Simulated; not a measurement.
Single-point calculation of Si (part 2 of 2)

Si (slab, 5 atoms in the cell); DFT LDA, scalar-relativistic, plane waves, PAW, spin-polarised; cutoff 420 eV, 9×9×1 k-mesh, Gaussian smearing of 0.05 eV, collinear spins. The structure derives from an entry of the Crystallography Open Database.

Geometry of the input (Å; fractional positions):
```
3.8198  0.0000  0.0000
-1.9099  3.3080  0.0000
0.0000  0.0000  20.8775
Si 0.3333  0.6667  0.1916
Si 0.0000  0.0000  0.2289
Si 0.0000  0.0000  0.3466
Si 0.6667  0.3333  0.3773
Si 1.3333  -0.3333  0.3989
```

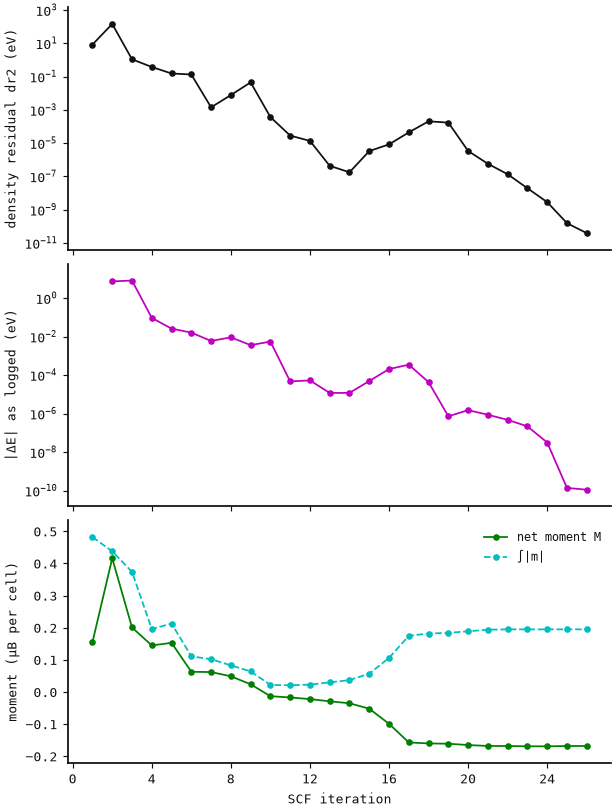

Figure 1. Convergence of the self-consistent field: density residual dr2, size of the energy change and magnetic moment against the SCF iteration. The residual falls unevenly and jumps up by a factor of two or more 7 times on the way down. The net moment goes from 0.2 to −0.2 μB per cell.

```
at 3 of the mixer's solves, the last at iteration 16, it left a direction of its history that read negative out of its fit and stepped the other way along it
WARN: The output density's exchange-correlation potential varies sharply where the density is thin. Do not read a vacuum level from v_tot or v_xc, or from such a field of the output density. On a cell that repeats whose density bears no net charge and no dipole along the vacuum's axis use v_es (v_loc + v_h of the components); under efield.dipole_correction with no amplitude use v_es + v_field, which holds any external_charges[].barrier, or the levels of the report's work_function block, which leave it out; under a non-zero efield.amplitude the vacuum is tilted and has no level; on a cell that repeats and bears such a dipole with no correction it is tilted too, and efield.dipole_correction with no amplitude gives each side of its ramp a level where efield: is served; in a cell that repeats whose density bears a net charge (total_charge, or a fill off its count) it is curved and has none; of a slab under crystal.periodic whose density bears no net charge use v_es, which has a level on each side, short of where the two are joined; of another it falls or rises all the way out and has none; of a slab beside external_charges read slab_vacuum_level instead, which it has where they leave it neutral. The grid or the basis barely resolves most such structure, and the values can differ between equally converged runs; as a rule a tighter scf.convergence.dr2_threshold does not remove it. Where the density itself ripples (under the LDA too) a higher basis.ecutwfc lessens it. The files hold the spikes' plane waves up to the density's cutoff. Files: v_tot_of_output_density and the like, and their columns of v_z.tsv (output.write_potential); v_xc_of_output_density and the like, and their columns of v_comp_z.tsv (output.write_potential_components). Measured: with its Gaussian average of σ = 0.25 Å subtracted twice, the exchange-correlation potential is over 0.1 eV at 53 of the grid points where the equally averaged density (valence and model cores) is under 1e-3 e/Å³, and 0.247 eV at the most among them, at an averaged density of 2.8e-5 e/Å³. The input density's (outcome.potential() and, of a run that writes arrays, v_tot and v_xc) is over 0.1 eV, so measured, at 53 points of its own thin density, 0.247 eV at the most. See output.write_potential in the manual, Limitations
this state was not tested for a lower state beside it, because the mixer in use, unlike msr1, does not test its closes by its own steps (another_mixer; see scf.mixing.algorithm and scf.lower_state_search)
SCF converged after 26 iterations
Magnetization: -0.1684 μB (9.9158 up, 10.0842 down)
Absolute magnetization: 0.1955 μB (∫|ρ↑−ρ↓|, with the PAW one-centre terms)
Spin contamination: 0.0051 ħ² per cell (⟨S²⟩ above its minimum at these occupations)
Per-site moments (μB) at R_I (Å): [(-0.045483123296853355, 0.9648835950262374), (-0.006827643248949828, 0.9648835950262374), (-0.00692632710114602, 0.947409429655453), (0.0021017318748509975, 0.9284462875904855), (0.0007490806825714944, 0.9284462875904855)]
Free energy (F): -3039.316537 eV
Harris-Foulkes:  -3039.316537 eV  (|F-HF|=5.14e-11)
Internal energy: -3039.313838 eV  (E = F + TS)
E sigma→0 (E₀):  -3039.315188 eV
Entropy (-TS):   -0.002699 eV (-0.540 meV/atom)
Fermi energy:    -0.599243 eV
Dipole field:    D = 0.018533 V/Å  (p = 0.027018 e·Å, saw-weighted, corrected)
Work function:   Φ+ = 4.4999 eV   Φ− = 4.8868 eV
Levels:          The Fermi level and band energies are counted from a zero that moves with the ramp; work functions are not
--- Per-component energies (eV) ---
  E_band       = -122.800659
  E_kinetic    = 211.846492
  E_local      = -5001.683233  (includes V_loc(G=0)·N_el)
  E_nonlocal   = 137.286660
  E_hartree    = 2391.808978
  E_xc         = -277.505948
  E_vxc        = -239.848167  (∫ρ·V_xc dr)
  E_paw        = -2430.290250  (= ΣΔE_a)
  E_vpaw       = -13.916930  (= ΣTr[D̂ρ^β])
  E_aug_tail   = 0.000030  (compensation charges beyond the density's cutoff)
  E_efield     = 0.000250  (sawtooth field / dipole correction)
  E_vefield    = -0.103425  (∫n·V_field dr)
  E_ewald      = 1928.801529
  E_core_change = 0.421654  (= ΣΔE_core)
  E_smearing   = -0.002699  (= −TS)
  E_closure    = 0.000000  (closes the sum)
  Σ components = -3039.316537   (vs F -3039.316537, Δ=0.00e0)
--- Forces (eV/Å), atoms counted from 1 ---
  atom   1  Si     0.00000000    -0.00000000     0.69787723
  atom   2  Si     0.00000000     0.00000000    -0.23888823
  atom   3  Si    -0.00000000    -0.00000000    -2.53779151
  atom   4  Si     0.00000000     0.00000000     0.46392310
  atom   5  Si     0.00000000     0.00000000     1.61488349
  max |Σ_I F_I| component: 4.08e-6 eV/Å
--- Band table (eV; the first three rows and the last of 24) ---
  k-point 0 ↑: bands = ["-15.1497", "-11.3535", "-7.4509", "-3.9341", "-3.8730", "-3.8730", "-3.4011", "-3.4011", "-0.9405", "-0.9405", "-0.5863", "0.1788", "0.3694", "2.0281", "2.6368", "2.7971"]
  k-point 1 ↑: bands = ["-14.9896", "-11.2080", "-7.3536", "-5.4347", "-4.8139", "-3.8851", "-3.1838", "-2.2100", "-1.9367", "-1.1976", "-0.4596", "0.9374", "1.3398", "2.0370", "2.6565", "3.2350"]
  k-point 2 ↑: bands = ["-14.5110", "-10.7799", "-7.7532", "-6.7237", "-5.6765", "-4.2991", "-3.6010", "-2.9678", "-1.7893", "-0.5277", "-0.5122", "0.9151", "1.9587", "2.4166", "2.9673", "3.4446"]
  k-point 11 ↓: bands = ["-11.0080", "-10.9551", "-10.8233", "-8.1722", "-7.8964", "-4.7103", "-4.0970", "-2.9070", "-2.7033", "-0.6535", "0.5985", "1.6110", "1.6744", "1.9762", "2.7949", "3.8337"]
--- Löwdin populations: 5 sites ---
  site symbol       q [e]    m [muB]
     0     Si      3.9602    -0.1460
     1     Si      3.9967    -0.0021
     2     Si      3.8020    -0.0177
     3     Si      3.9469     0.0024
     4     Si      3.8585    -0.0039
  spilling = 0.021780 (of n_electrons = 20.000000)
```

File populations.tsv
```
# site	symbol	l	j	q_up	q_dn
# orbitals = lowdin
# n_electrons = 20.000000
# spilling = 0.021780
0	Si	0_3S	-	0.667733	0.684681
0	Si	1_3P	-	1.239375	1.368415
1	Si	0_3S	-	0.613725	0.612812
1	Si	1_3P	-	1.383602	1.386607
2	Si	0_3S	-	0.614674	0.614613
2	Si	1_3P	-	1.277489	1.295244
3	Si	0_3S	-	0.565349	0.563471
3	Si	1_3P	-	1.409305	1.408811
4	Si	0_3S	-	0.644872	0.645315
4	Si	1_3P	-	1.282445	1.285858
```

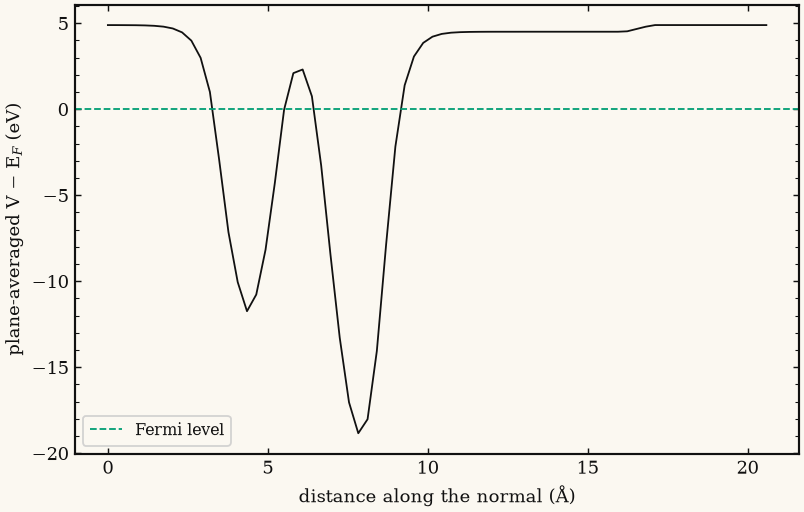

Figure 2. Plane average of the electrostatic potential energy of an electron across the cell, from the Fermi level. The vacuum level lies 4.50 eV above the Fermi level on the upper side and 4.89 eV on the lower.

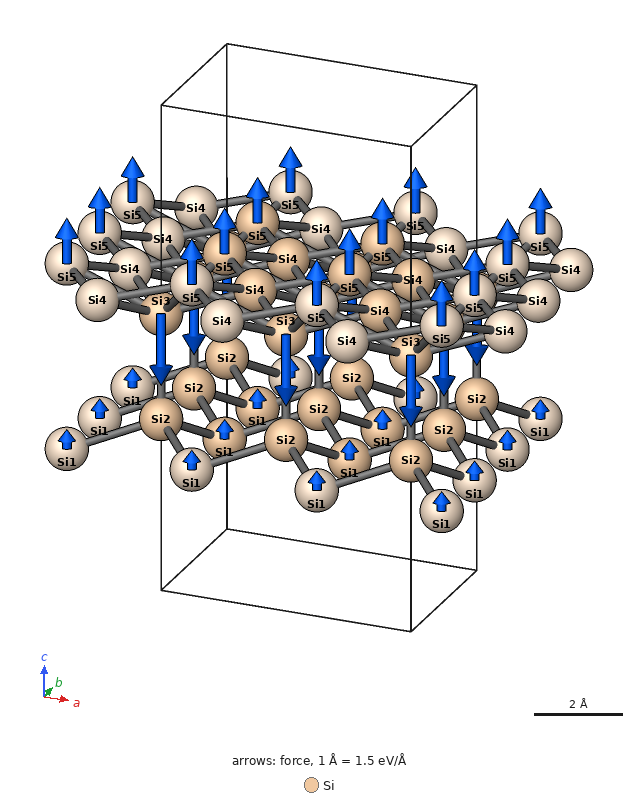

Figure 3. Forces on the atoms as blue arrows (ball-and-stick view of the 2 × 2 repeat of the cell, with the vacuum cut short, seen slightly off an axis; neighbours outside the cell are drawn fainter; atoms are numbered from 1 in the order of the input). The largest act on Si3 (2.54 eV/Å); Si5 (1.61 eV/Å). The geometry is not a stationary point of this energy.

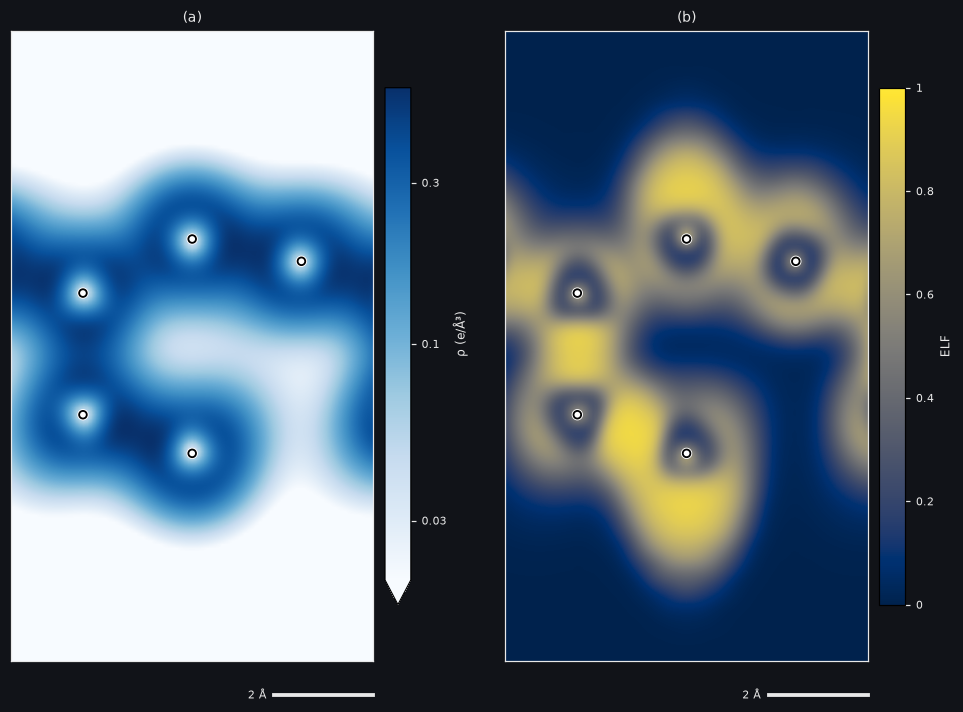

Figure 4. (a) valence pseudo-density; (b) ELF on the (110) plane of the calculation cell, a cut from vacuum to vacuum. Circles mark the nuclei in the plane (Si). The plane passes through Si nuclei. The density dies away to nearly zero in the vacuum. The fields are those of the smooth PAW valence density.

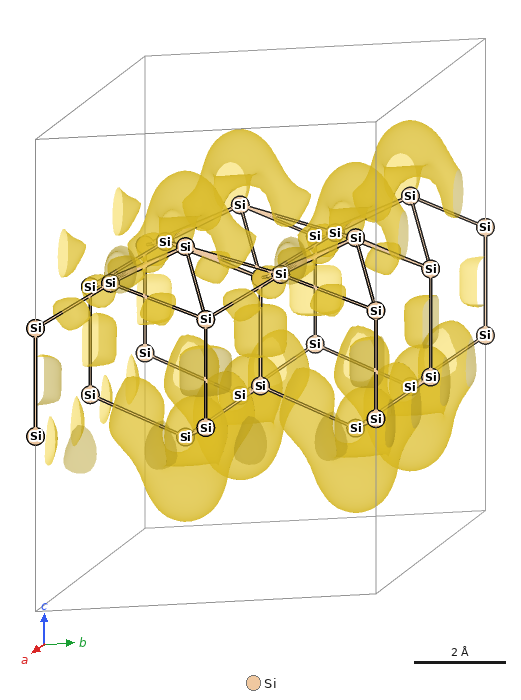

Figure 5. Isosurface of the ELF at 0.75 (yellow), seen slightly off an axis. Only the valence region is drawn (cores and ρ < 0.01 e/Å³ removed). Sticks mark near contacts. Counts are for one cell; the picture repeats the cell along the surface. Along the contacts the grid gives the following. Si–Si (2.25 Å): the ELF peaks at about 0.80 between the atoms, as expected for localised, shared-pair bonding.

Summary

- outcome: converged
- electrons treated: 20
- free energy: −3039.3165 eV
- work function, top face: 4.50 eV
- work function, bottom face: 4.89 eV
- Fermi energy: −0.599 eV
- gap on the k-point mesh: none (metallic)
- net moment of the cell: −0.17 μB
- integrated absolute moment: 0.20 μB
- work function (upper face): 4.50 eV
- largest force (length of the vector): 2.538 eV/Å
- wall time: 14 s
- peak memory: 0.46 GiB

Remarks

Warnings of the run: no lower state was ruled out; the exchange-correlation potential is rough where the density is thin.

Hardware used: one thread of Intel Xeon 6975P-C (Granite Rapids). The host was shared with other jobs. The program was a development build.
